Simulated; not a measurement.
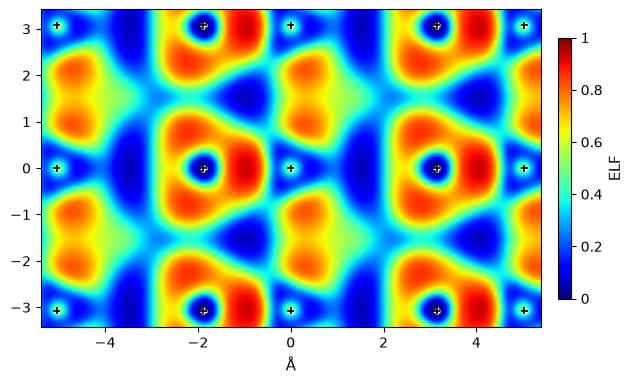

The electron localisation function on a plane through atoms (crosses mark nuclei in the plane).

Theory: DFT PBEsol, scalar-relativistic, plane waves, PAW.

Candidates:
A. SiC, a = 3.08 Å, b = 3.08 Å, c = 10.08 Å, α = 90.00°, β = 90.00°, γ = 120.00°. Space group P6₃mc; a cell that goes back to a database of computed crystals (as listed there, or changed since), not necessarily the ambient phase.
B. HfS₂, a = 3.61 Å, b = 3.61 Å, c = 6.25 Å, α = 90.00°, β = 90.00°, γ = 120.00°. Space group P-3m1; a structure from a database of computed crystals, not necessarily the ambient phase; changed on purpose from its base cell (volume × 1.06, shape and atoms relaxed).

> Which candidate gave the map?

Candidate A: SiC on the (11̄0) plane of the conventional cell, which holds Si and C. Si–C (1.89 Å): the ELF peaks at about 0.95 between the atoms: localised, covalent bonding.

Wall times: PBEsol cell relaxation (8 atoms), 11 s on 4 threads of Intel Xeon at 2.6 GHz (Ice Lake); PBEsol fixed-volume relaxation (3 atoms), 23 s on 2 threads of Arm Neoverse N1. Each time covers all that its run computed. The hosts were shared, and the program was a development build.
